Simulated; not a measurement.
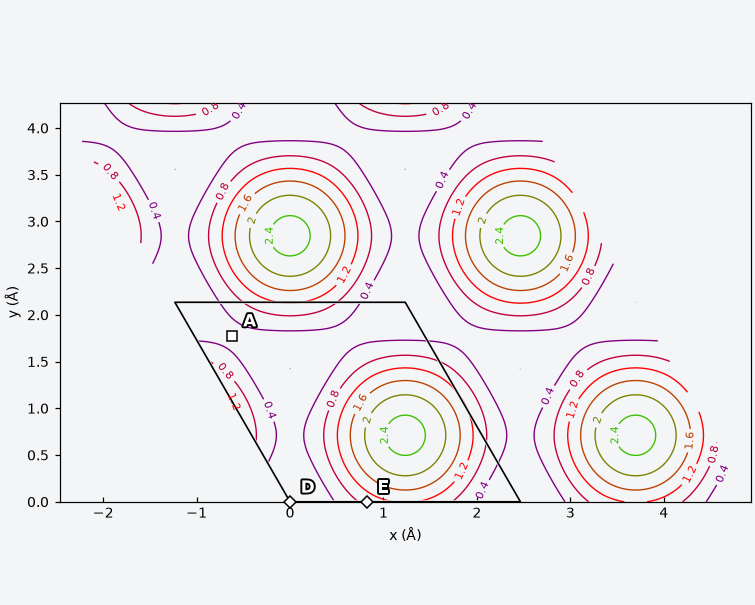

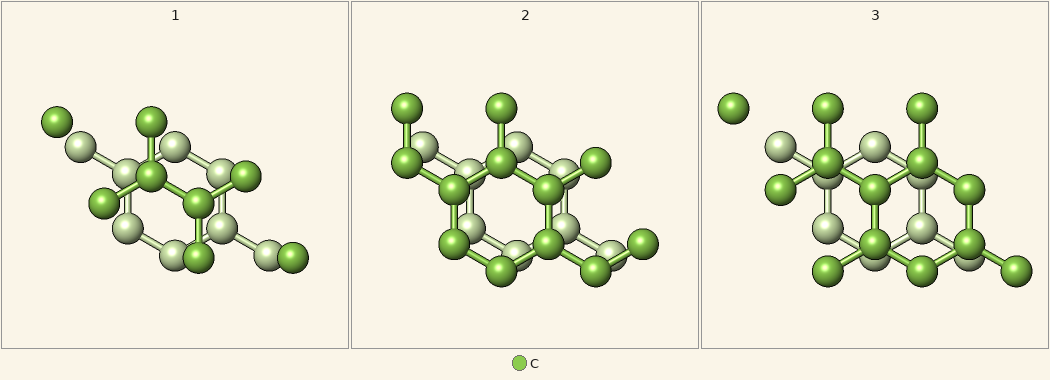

A bilayer of two C sheets, the upper one turned by 180 degrees about the normal (4 atoms in the cell). 
- The upper layer of a bilayer is slid over the lower one; relaxed at each slide: the heights of all atoms; the origin of the map has C3 above C1.
- Places are given modulo a cell vector. The map is drawn in real space over the plane of the slide.
- The scan uses a 6 × 6 grid; 7 points were computed and 29 follow by symmetry.
- Energies are in meV/Å², from the lowest grid point.
- All numbers below come from DFT PBE+D3(BJ), scalar-relativistic, plane waves, PAW. Settings: cutoff 420 eV, k-mesh 15×15×1, gaussian smearing 0.1 eV, no spin polarisation.

Drawn: contour lines labelled in meV/Å², the outline of one cell of the 2 × 2 shown, lettered points. Between grid points the surface is interpolated. The numbered pictures are the structures at these points, in random order. They are seen from 5° off the normal. The lower layer is drawn fainter.

**Which structure belongs to which point?**

A is structure 1: (1/6, 5/6) of the cell vectors, 0.31 meV/Å²; D is structure 3: (0/6, 0/6) of the cell vectors, 0.00 meV/Å²; E is structure 2: (2/6, 0/6) of the cell vectors, 0.93 meV/Å².

PAW datasets: the set soft_1.

Cost: a run of the calculation behind this (4 atoms in its input) took 12 min of wall time on one thread of Arm Neoverse N1. Command: `dft run input.yaml --threads 1 --pin off --max-ram 3072MiB --backend cpu --events-out ev --progress --plain --runs-dir out`. The host was shared with other jobs. The program was a development build.
